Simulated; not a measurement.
Mg16SO15 (cell with a defect)

Input file:

```
crystal:
  lattice:
    - [4.2140464123, 4.2140464123, 4.2140464123]
    - [-4.2140464123, -4.2140464123, 4.2140464123]
    - [4.2140464123, -4.2140464123, -4.2140464123]
  atoms:
    - { symbol: Mg, position: [0.75, 0.25, 0.0] }
    - { symbol: Mg, position: [0.0, 0.0, 0.0] }
    - { symbol: Mg, position: [0.75, 0.5, 0.75] }
    - { symbol: Mg, position: [0.0, 0.25, 0.75] }
    - { symbol: Mg, position: [0.25, 0.0, 0.75] }
    - { symbol: Mg, position: [0.25, 0.75, 0.0] }
    - { symbol: Mg, position: [0.5, 0.5, 0.0] }
    - { symbol: Mg, position: [0.75, 0.0, 0.25] }
    - { symbol: Mg, position: [0.75, 0.75, 0.5] }
    - { symbol: Mg, position: [0.0, 0.5, 0.5] }
    - { symbol: Mg, position: [0.25, 0.25, 0.5] }
    - { symbol: Mg, position: [0.5, 0.0, 0.5] }
    - { symbol: Mg, position: [0.5, 0.75, 0.75] }
    - { symbol: Mg, position: [0.0, 0.75, 0.25] }
    - { symbol: Mg, position: [0.25, 0.5, 0.25] }
    - { symbol: Mg, position: [0.5, 0.25, 0.25] }
    - { symbol: S, position: [0.5, 0.25, 0.75] }
    - { symbol: O, position: [0.75, 0.0, 0.75] }
    - { symbol: O, position: [0.5, 0.5, 0.5] }
    - { symbol: O, position: [0.75, 0.25, 0.5] }
    - { symbol: O, position: [0.0, 0.0, 0.5] }
    - { symbol: O, position: [0.0, 0.75, 0.75] }
    - { symbol: O, position: [0.25, 0.5, 0.75] }
    - { symbol: O, position: [0.5, 0.0, 0.0] }
    - { symbol: O, position: [0.5, 0.75, 0.25] }
    - { symbol: O, position: [0.75, 0.5, 0.25] }
    - { symbol: O, position: [0.0, 0.25, 0.25] }
    - { symbol: O, position: [0.25, 0.0, 0.25] }
    - { symbol: O, position: [0.25, 0.75, 0.5] }
    - { symbol: O, position: [0.75, 0.75, 0.0] }
    - { symbol: O, position: [0.0, 0.5, 0.0] }
    - { symbol: O, position: [0.25, 0.25, 0.0] }
  host:
    lattice:
      - [0.0, 2.1070232062, 2.1070232062]
      - [2.1070232062, 0.0, 2.1070232062]
      - [2.1070232062, 2.1070232062, 0.0]
    atoms:
      - { symbol: Mg, position: [0.0, 0.0, 0.0] }
      - { symbol: O, position: [0.5, 0.5, 0.5] }
basis:
  ecutwfc: 420
  xc_grid: 2
kpoints:
  mp_grid: { grid: [2, 2, 2], shift: [0.5, 0.5, 0.5] }
hamiltonian:
  xc: pbesol
scf:
  occupations: { method: gaussian, width: 0.02 }
output:
  forces: true
  stress: false
  eigenvalues: true
  charged_corrections: { defect_position: [0.5, 0.25, 0.75] }
  write_density: true
  write_potential: true
  elf: true
  volumetric_format: npy
relax:
  adjacent_minimum: "off"
  f_tol: 0.03
  max_steps: 40
```

Command:

```sh
dft run input.yaml --threads 8 --pin off --max-ram 16384MiB --backend cpu --events-out ev --progress --plain --runs-dir out
```

The fields are those of the run's last geometry, not of the input's.

Computed with DFT PBEsol, scalar-relativistic, plane waves, PAW.

> Predict the valence pseudo-density and electron localisation function between the atoms.

Mg–O (1.95 Å): ρ is about 0.47 e/Å³ halfway; the ELF peaks at about 0.85 in the valence shell of O, 0.6 Å from its nucleus, and is about 0.30 at the midpoint; a closed-shell, largely ionic contact.
Mg–S (2.26 Å): the density is about 0.47 e/Å³ at the midpoint; the ELF peaks at about 0.90 in the valence shell of S, 0.8 Å from its nucleus, and falls to about 0.10 next to Mg (a largely ionic contact).

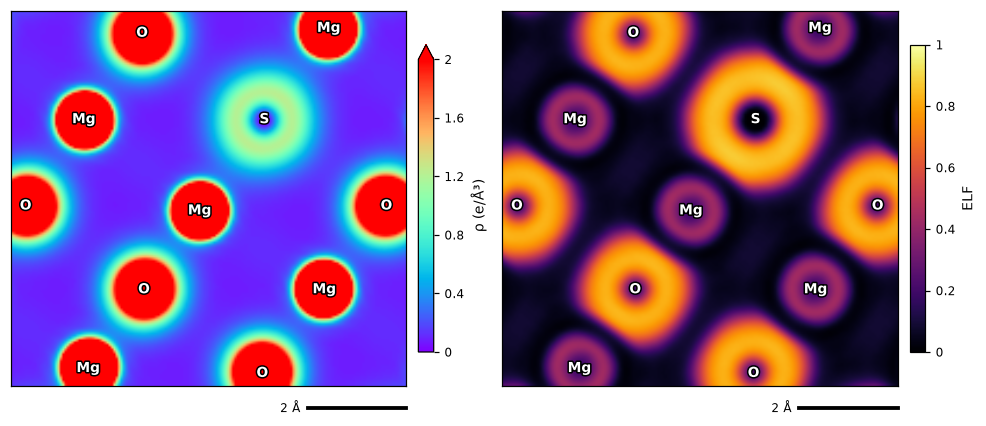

Computed valence pseudo-density and electron localisation function on the (001) plane of the calculation cell, in this order. 

Core electrons are frozen (PAW), and the valence fields are smoothed inside the atomic spheres.

The PBEsol relaxation behind this (32 atoms in its input) took 6.8 s of wall time on 8 threads of Arm Neoverse V1, with a peak memory of 0.77 GiB. The machine was shared, and the program was a development build.
